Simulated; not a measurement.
# Ga2Se3: the cost of one run

Method: DFT PBEsol, scalar-relativistic, plane waves, PAW.

1 further run of the same task is left out (set aside as unsound or not needed).

**1. The system as given**

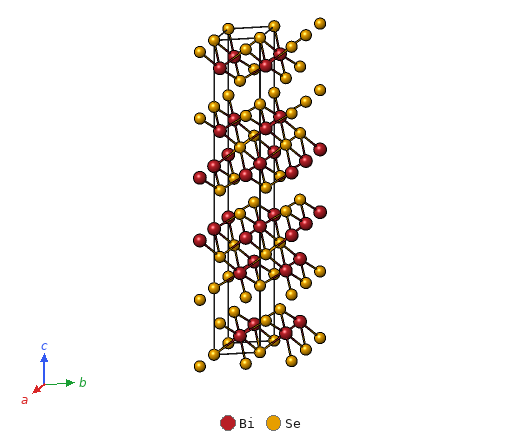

The starting structure, seen slightly off an axis (bismuth red, selenium amber). 2×2×1 cells are drawn. Atoms on the faces are drawn again on the opposite ones. The cell drawn here is the conventional one.

Coordinates:

```xyz
5
Lattice="2.0651 1.1923 9.5363 -2.0651 1.1923 9.5363 0.0000 -2.3846 9.5363" Properties=species:S:1:pos:R:3 pbc="T T T"
Bi    0.0000    0.0000   11.4508
Bi    0.0000    0.0000   17.1580
Se    0.0000    0.0000    0.0000
Se    0.0000    0.0000    6.0543
Se    0.0000    0.0000   22.5545
```

It goes back to an entry of the Materials Project.

This cell was relaxed beforehand with the same method: volume 28.18 Å³/atom, gap on the mesh 0.12 eV.

**2. Bi → Ga: the starting cell**

The start of Ga2Se3: fractional positions of relaxed Bi2Se3, cell scaled by 0.946, a guess from tabulated radii.

**3. Probe: one point at the start (Ga2Se3)**

Contents of input.yaml:

```yaml
crystal:
  lattice:
    - [1.9543806228, 1.1283621787, 9.0248499496]
    - [-1.9543806228, 1.1283621787, 9.0248499496]
    - [0.0, -2.2567243573, 9.0248499496]
  atoms:
    - { symbol: Ga, position: [0.4002545612, 0.4002545612, 0.4002545612] }
    - { symbol: Ga, position: [0.5997454388, 0.5997454388, 0.5997454388] }
    - { symbol: Se, position: [0.0, 0.0, 0.0] }
    - { symbol: Se, position: [0.2116245805, 0.2116245805, 0.2116245805] }
    - { symbol: Se, position: [0.7883754195, 0.7883754195, 0.7883754195] }
basis:
  ecutwfc: 420
kpoints:
  mp_grid: { grid: [6, 6, 6] }
hamiltonian:
  xc: pbesol
scf:
  occupations: { method: gaussian, width: 0.1 }
output:
  forces: true
  stress: true
  eigenvalues: true
```

On the command line:

```bash
> dft run input.yaml --threads 1 --pin off --max-ram 2560MiB --backend cpu --events-out ev --progress --plain --runs-dir out
```

What time and memory should one allow on 1 thread of Intel Xeon Platinum 8488C (Sapphire Rapids), shared host?

About 5.8 s, with a peak of 0.5 GiB.
